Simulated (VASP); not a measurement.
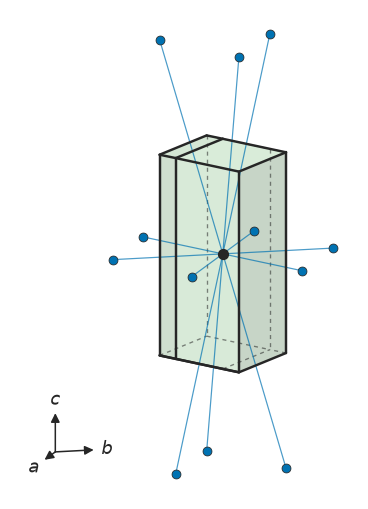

The Wigner–Seitz cell of the crystal's lattice, with lines to the lattice points that define its faces. Crystal: WN2, an entry of the Crystallography Open Database, as set up for an electronic-structure calculation. All values are computed from the atomic coordinates in the standard setting (tolerance 0.002 Å).

a = 2.890 Å, b = 2.890 Å, c = 16.400 Å, α = 90.00°, β = 90.00°, γ = 120.00°; space group R-3m, No. 166, hexagonal axes.

Q: Which of Fedorov's five parallelohedra is it?

A: A rhombic dodecahedron: 12 faces (12 with 4 edges), 24 edges, 14 vertices. Its volume is that of the primitive cell, 39.5 Å³.

Q: Which lattice vectors do the faces bisect?

A:
```
              example  length (Å)  faces  edges of each  area (Å²)
                a + b        2.89      6              4        8.7
2/3 a + 1/3 b + 1/3 c        5.72      6              4        2.5
```

Time and hardware: the PBE single point behind this (3 atoms in its input) needed 4.2 min on one MPI rank of Intel Xeon Platinum 8559C (Emerald Rapids). Command: `mpirun -np 1 vasp_std > vasp.out`. The host was shared with other jobs, which can slow a run.
